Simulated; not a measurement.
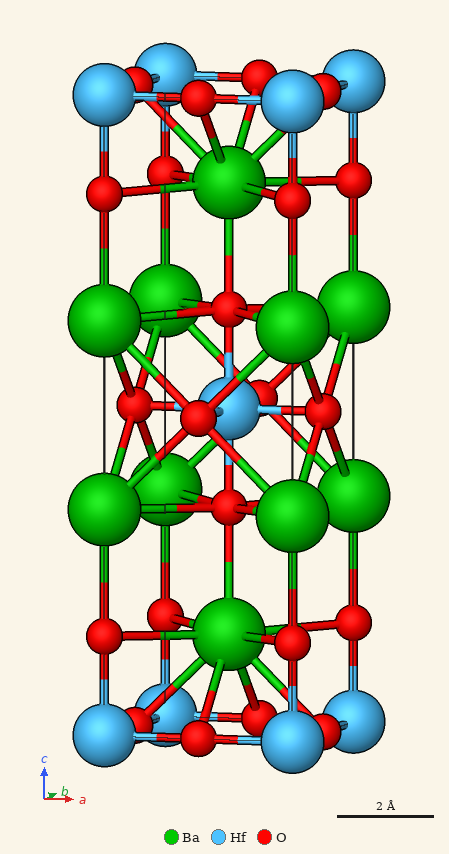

Shown here is a ball-and-stick view of the crystal, taken slightly off an axis. The outline marks the conventional unit cell.

Unit-cell dimensions: a = 4.161 Å, b = 4.161 Å, c = 13.556 Å, α = 90.00°, β = 90.00°, γ = 90.00°.

Treated as bonds: Ba–O up to 3.51 Å, Hf–O up to 2.63 Å (cut-off distances).

**Work out the formula from the picture.**

Ba2HfO4. The cell holds 4 Ba, 2 Hf, 8 O, counting shared atoms by their share.

**What space-group symmetry does the structure have?**

I4/mmm (No. 139), with Ba on 4e, Hf on 2a, O on 4c and O on 4e.

**What lies around Ba?**

Nine O at about 2.7 to 2.9 Å.

**What is the coordination of Hf?**

Each Hf has six O in an octahedral arrangement at about 2.1 Å.

**In how many dimensions do the bonds extend?**

With all bonds counted the structure is a three-dimensional framework. Leaving out the bonds to Ba, what remains is HfO4 layers parallel to (001).

The structure comes from a structure listed in the Materials Project. Earlier steps of the study may have refined or changed the cell and positions. It went into a calculation with the program.

Run time: a run of the PBEsol single point behind this (7 atoms in its input) took 2.9 s of wall time on 2 threads of Intel Xeon 6975P-C (Granite Rapids), with a peak memory of 0.54 GiB. The host was shared with other jobs. The program was a development build.
